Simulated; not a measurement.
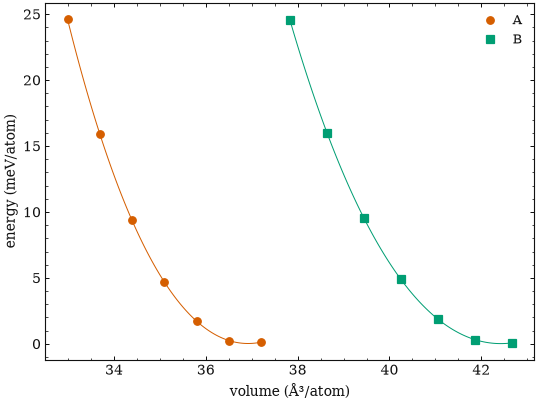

The figure compares two calculations of the energy against volume, each curve from its own zero. The first is for RbBr, space group Fm-3m (No. 225).

The cell holds 2 atoms.

Computed with an electronic-structure code: plane-wave DFT, no spin polarisation; energies at scaled volumes of the given cell, shape and fractions fixed, counted from the fit's minimum, third-order Birch-Murnaghan fit. Level: HSE06.

- k mesh: 4×4×4
- occupations: Fermi–Dirac
- smearing width: 0.05 eV
- potentials: built-in PAW
- wave cutoff: 420 eV
- density cutoff: 1680 eV

In the second, Br is replaced by Cl on all its sites, which gives RbCl in the same structure.

Question: Which of A and B is the second calculation, and what did the change do?

Answer: A. The equilibrium volume falls from 42.42 to 36.92 Å³/atom (−13 %) and the bulk modulus rises from 12.6 to 15.0 GPa (+19 %).

V0 and the bulk modulus come from third-order Birch–Murnaghan fits.

Of two timed runs behind this (HSE06 equation of state; inputs of 2 atoms), the shorter took 52 s of wall time and the longer 2.9 min, on 2 threads of AMD EPYC 7R13 (Zen 3). The hosts were shared, so the times are rough. The program was a development build.
